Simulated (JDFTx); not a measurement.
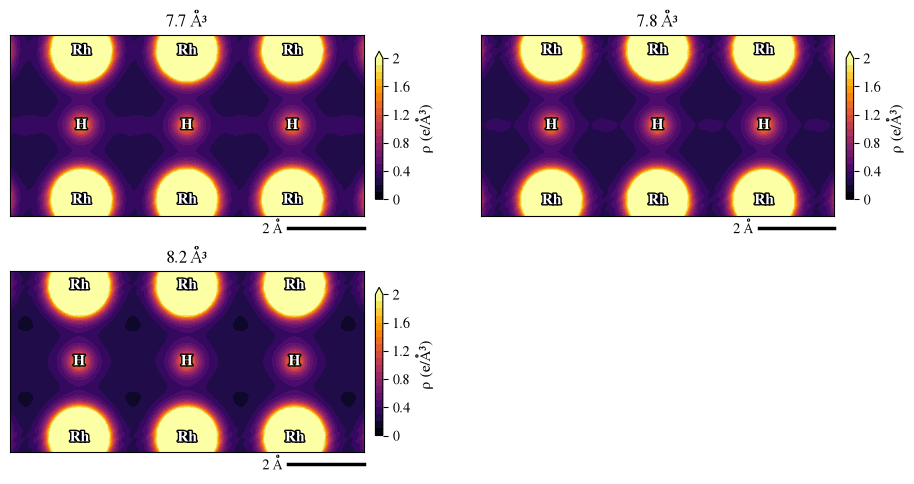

HRh. The valence charge density (pseudo) of cells scaled evenly to different volumes (given per atom above each panel), on the (11̄0) plane of each (indices in the axes of the cell below), at one length scale and on one colour scale.

A structure from a database of computed crystals, not necessarily the ambient phase.

The calculation used JDFTx 1.7.0 (patched build), Kohn-Sham DFT of a periodic cell, PBE, PseudoDojo-SR-PBE-0.5-standard.

In a pseudopotential calculation such maps are meaningful between the atoms, not at the nuclei.

The largest cell:

```
CELL_PARAMETERS angstrom
0.00000 2.03896 2.03896
2.03896 0.00000 2.03896
2.03896 2.03896 0.00000
ATOMIC_POSITIONS crystal
Rh 0.00000 0.00000 0.00000
H 0.50000 0.50000 0.50000
```

| volume (Å³/atom) | Rh–H contact in the plane (Å) | ρ at its midpoint (e/Å³) | pressure (GPa) | 
| --- | --- | --- | --- |
| 7.66 | 1.971 | 0.757 | 19.9 | 
| 7.82 | 1.985 | 0.732 | 13.5 | 
| 8.15 | 2.012 | 0.685 | 2.5 | 
| 8.31 | 2.026 | ? | ? | 
| 8.48 | 2.039 | 0.642 | −6.1 | 

Question: Estimate the missing row, and compare with the calculation.

Answer: Over the known rows ln ρ falls by 2.43 per Å of Rh–H distance (a least-squares line), which gives 0.662 e/Å³ at 2.026 Å; the calculation gives 0.663 e/Å³. For the pressure, a straight line in volume between the neighbouring rows gives −1.7 GPa; the calculation gives −2.0, lower because pressure rises ever faster on compression.

Time and hardware: 5 timed runs behind this (PBE equation of state; inputs of 2 atoms) needed 35 to 62 s of wall time each (median 61 s), on one thread of Arm Neoverse V1. Launch command: `jdftx -c 1 -i HRh.in -o HRh.out`. The hosts were shared, so the times are rough.
